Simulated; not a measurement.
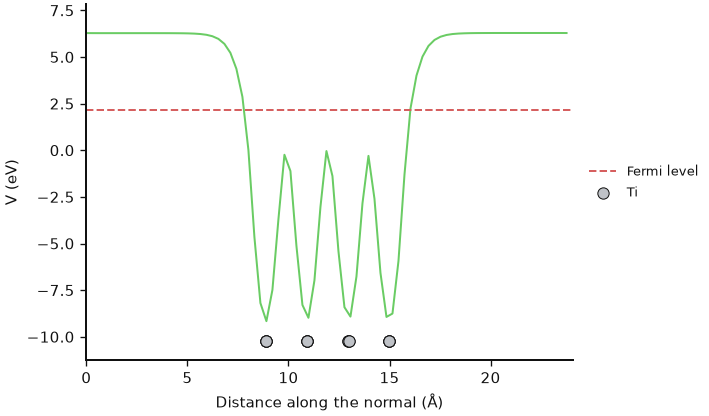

Plane-averaged electrostatic potential energy of an electron across the slab; circles at the bottom mark the heights of the atoms. System: a (100) slab cut from Ti (Fm-3m), 16 atoms in the cell, the slab at its places in the relaxed adsorbed structure. Computed with an electronic-structure code: DFT PBE+D3(BJ), scalar-relativistic, plane waves, PAW, no spin polarisation, 4×4×1 k mesh, 420 eV cutoff.

The work function is 4.11 eV on the top face and 4.10 eV on the bottom face. The two vacuum levels nearly agree, so the slab has next to no dipole along its normal. The outermost atoms are 6.1 Å apart, which leaves 18.0 Å of vacuum in a cell 24.1 Å high.

The atoms aren't at rest in this cell (largest force 0.6 eV/Å), so the relaxed material can differ.

Run time: the PBE+D3(BJ) single point behind this (16 atoms in its input) took 23 s on 4 threads of Arm Neoverse V2, with a peak memory of 2 GiB. The host was shared, so the time is rough. The program was a development build.
